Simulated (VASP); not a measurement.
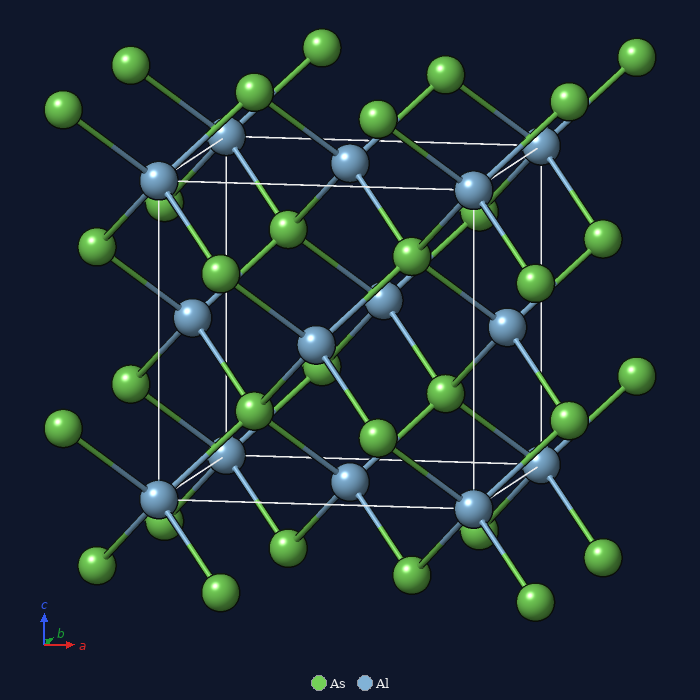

AlAs (space group F-43m, No. 216): the end point of a relaxation with VASP, VASP Kohn-Sham DFT of a periodic cell, HSE06, VASP PAW PBE potentials, recommended.

Bonds are taken as Al–As below 2.8 Å. Atoms with one bond or none are removed and atoms with two bonds are replaced by edges, until no such atom is left.

**What kind of net remains, and which atoms are its nodes?**

A uninodal 4-connected, three-periodic net: As and Al are 4-connected nodes.

**Which named net is it?**

It is the dia net, known from diamond, zinc blende and cristobalite.

**Is the net interpenetrated?**

It is a single net, without interpenetration.

**Give the first four terms of the coordination sequence (nodes one, two, three … edges away).**

As and Al: 4, 12, 24, 42.

The simplified net, drawn on the atoms' positions. Nodes are coloured by element. Short stubs are edges that leave the cut-out.

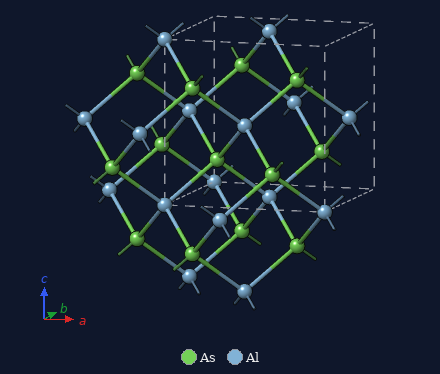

Timing: the HSE06 cell relaxation behind this (2 atoms in its input) took 2 min of wall time on one MPI rank of Intel Xeon 6975P-C (Granite Rapids). Command: `mpirun -np 1 vasp_std > vasp.out`. The host was shared with other jobs, which can slow a run.
